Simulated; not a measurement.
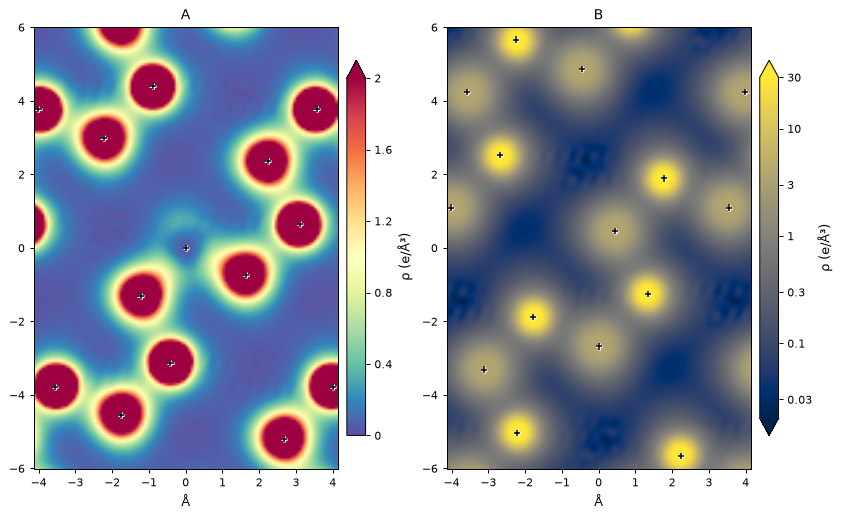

The valence charge density (pseudo) of 2 systems, each on a plane through atoms (crosses mark nuclei in the plane).

The calculation used DFT PBEsol, scalar-relativistic, plane waves, PAW.

System 1: GaN, the (101̄) plane of the calculation cell. Space group P6₃mc; a cell that goes back to a database of computed crystals (as listed there, or changed since), not necessarily the ambient phase.

```cif
data_structure
_symmetry_space_group_name_H-M 'P 1'
_symmetry_Int_Tables_number 1
_cell_length_a 7.5682
_cell_length_b 7.5682
_cell_length_c 7.5682
_cell_angle_alpha 78.222
_cell_angle_beta 78.222
_cell_angle_gamma 78.222
_cell_volume 409.41
loop_
_atom_site_label
_atom_site_type_symbol
_atom_site_fract_x
_atom_site_fract_y
_atom_site_fract_z
_atom_site_occupancy
Ga1 Ga 0.05583 0.05583 0.38916 1
Ga2 Ga 0.38916 0.05583 0.05583 1
Ga3 Ga 0.72250 0.38916 0.38916 1
Ga4 Ga 0.38916 0.72250 0.38916 1
Ga5 Ga 0.05583 0.38916 0.05583 1
Ga6 Ga 0.72250 0.05583 0.72250 1
Ga7 Ga 0.38916 0.38916 0.72250 1
Ga8 Ga 0.72250 0.72250 0.05583 1
Ga9 Ga 0.05583 0.72250 0.72250 1
Ga10 Ga 0.11139 0.77805 0.11139 1
Ga11 Ga 0.44472 0.77805 0.77805 1
Ga12 Ga 0.77805 0.11139 0.11139 1
Ga13 Ga 0.44472 0.44472 0.11139 1
Ga14 Ga 0.11139 0.11139 0.77805 1
Ga15 Ga 0.77805 0.77805 0.44472 1
Ga16 Ga 0.44472 0.11139 0.44472 1
Ga17 Ga 0.77805 0.44472 0.77805 1
Ga18 Ga 0.11139 0.44472 0.44472 1
N1 N 0.93028 0.93028 0.26361 1
N2 N 0.26361 0.93028 0.93028 1
N3 N 0.59695 0.26361 0.26361 1
N4 N 0.26361 0.59695 0.26361 1
N5 N 0.93028 0.26361 0.93028 1
N6 N 0.59695 0.93028 0.59695 1
N7 N 0.26361 0.26361 0.59695 1
N8 N 0.59695 0.59695 0.93028 1
N9 N 0.93028 0.59695 0.59695 1
N10 N 0.31917 0.98584 0.31917 1
N11 N 0.65250 0.98584 0.98584 1
N12 N 0.98584 0.31917 0.31917 1
N13 N 0.65250 0.65250 0.31917 1
N14 N 0.31917 0.31917 0.98584 1
N15 N 0.98584 0.98584 0.65250 1
N16 N 0.65250 0.31917 0.65250 1
N17 N 0.98584 0.65250 0.98584 1
N18 N 0.31917 0.65250 0.65250 1
```

System 2: Ga$_{17}$SiN$_{18}$ (cell charge +1, with a compensating background) (cell with a defect), the (011̄) plane of the calculation cell. 

```yaml
crystal:
  lattice:
    - [-4.77420, 2.75639, -5.18520]
    - [4.77420, 2.75639, -5.18520]
    - [0.00000, -5.51277, -5.18520]
  atoms:
    - { symbol: Si, position: [0.05565, 0.05565, 0.38898] }
    - { symbol: Ga, position: [0.38735, 0.05725, 0.05447] }
    - { symbol: Ga, position: [0.72114, 0.38735, 0.39058] }
    - { symbol: Ga, position: [0.38735, 0.72114, 0.39058] }
    - { symbol: Ga, position: [0.05725, 0.38735, 0.05447] }
    - { symbol: Ga, position: [0.72114, 0.05725, 0.72069] }
    - { symbol: Ga, position: [0.38971, 0.38971, 0.72304] }
    - { symbol: Ga, position: [0.72182, 0.72182, 0.05515] }
    - { symbol: Ga, position: [0.05725, 0.72114, 0.72069] }
    - { symbol: Ga, position: [0.11340, 0.77909, 0.11242] }
    - { symbol: Ga, position: [0.44487, 0.77749, 0.77820] }
    - { symbol: Ga, position: [0.77909, 0.11340, 0.11242] }
    - { symbol: Ga, position: [0.44487, 0.44487, 0.11082] }
    - { symbol: Ga, position: [0.11251, 0.11251, 0.77539] }
    - { symbol: Ga, position: [0.77909, 0.77909, 0.44674] }
    - { symbol: Ga, position: [0.44206, 0.11251, 0.44584] }
    - { symbol: Ga, position: [0.77749, 0.44487, 0.77820] }
    - { symbol: Ga, position: [0.11251, 0.44206, 0.44584] }
    - { symbol: N, position: [0.94032, 0.94032, 0.27365] }
    - { symbol: N, position: [0.26255, 0.93076, 0.92900] }
    - { symbol: N, position: [0.59566, 0.26255, 0.26409] }
    - { symbol: N, position: [0.26255, 0.59566, 0.26409] }
    - { symbol: N, position: [0.93076, 0.26255, 0.92900] }
    - { symbol: N, position: [0.59566, 0.93076, 0.59589] }
    - { symbol: N, position: [0.26440, 0.26440, 0.59774] }
    - { symbol: N, position: [0.59697, 0.59697, 0.93030] }
    - { symbol: N, position: [0.93076, 0.59566, 0.59589] }
    - { symbol: N, position: [0.29831, 0.99097, 0.32430] }
    - { symbol: N, position: [0.65405, 0.98602, 0.98738] }
    - { symbol: N, position: [0.99097, 0.29831, 0.32430] }
    - { symbol: N, position: [0.65405, 0.65405, 0.31935] }
    - { symbol: N, position: [0.31936, 0.31936, 0.98608] }
    - { symbol: N, position: [0.99097, 0.99097, 0.63165] }
    - { symbol: N, position: [0.65275, 0.31936, 0.65269] }
    - { symbol: N, position: [0.98602, 0.65405, 0.98738] }
    - { symbol: N, position: [0.31936, 0.65275, 0.65269] }
```

Question: Which map belongs to which system?

Answer: Panel A is system 2, Ga$_{17}$SiN$_{18}$: the plane holds Si, Ga and N. Si–N (1.79 Å): ρ at the midpoint is about 1 e/Å³. Panel B is system 1, GaN: the plane holds Ga and N. Ga–N (1.95 Å): ρ at the midpoint is about 0.74 e/Å³.

Wall-clock times with 36 atoms in the input: PBEsol single point, 3.5 s; PBEsol relaxation, 10 s. They ran on 8 threads of AMD EPYC 9B14 (Zen 4). Launch command: `dft run input.yaml --threads 8 --pin off --max-ram 16384MiB --backend cpu --events-out ev --progress --plain --runs-dir out`. Each time covers all that its run computed. The hosts were shared, and the program was a development build.
